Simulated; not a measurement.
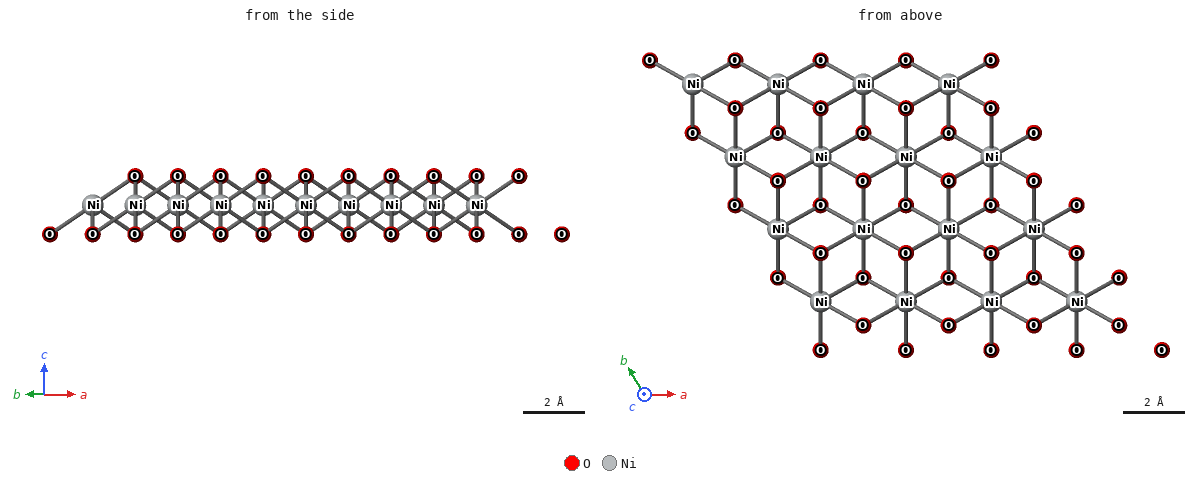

A ball-and-stick picture of a periodic sheet, seen from the side and from above. The surface normal points up in side views; the vacuum is left out. 4×4 cells are drawn in the plane, with atoms at the edges repeated.

The cell holds 1 Ni, 2 O.

Which elements lie outermost on each side?

The top face ends in O, the bottom face in O. The two faces are alike.

How thick is it?

About 1.9 Å from the lowest to the highest atom.

Write the layer sequence, upper face first.

Three planes: O / Ni / O.

What does the bonding look like?

O is surrounded by three Ni in a trigonal pyramidal arrangement at about 1.9 Å. Each Ni atom is coordinated by six O in a distorted octahedral arrangement at about 1.9 Å. The contacts within bonding distance build NiO2 layers parallel to the surface.

Starting structure: a structure based on an entry of the Crystallography Open Database, from which a slab or single sheet was cut. The cell was then strained or its atoms displaced on purpose. The atoms were relaxed in a fixed cell with DFT PBE+D3(BJ), scalar-relativistic, plane waves, PAW.

Run time: the PBE+D3(BJ) relaxation behind this (3 atoms in its input) took 20 s on 2 threads of Arm Neoverse V2, with a peak memory of 0.51 GiB. Command: `dft run input.yaml --threads 2 --pin off --max-ram 5120MiB --backend cpu --events-out ev --progress --plain --runs-dir out`. The host was shared, so the time is rough. The program was a development build.
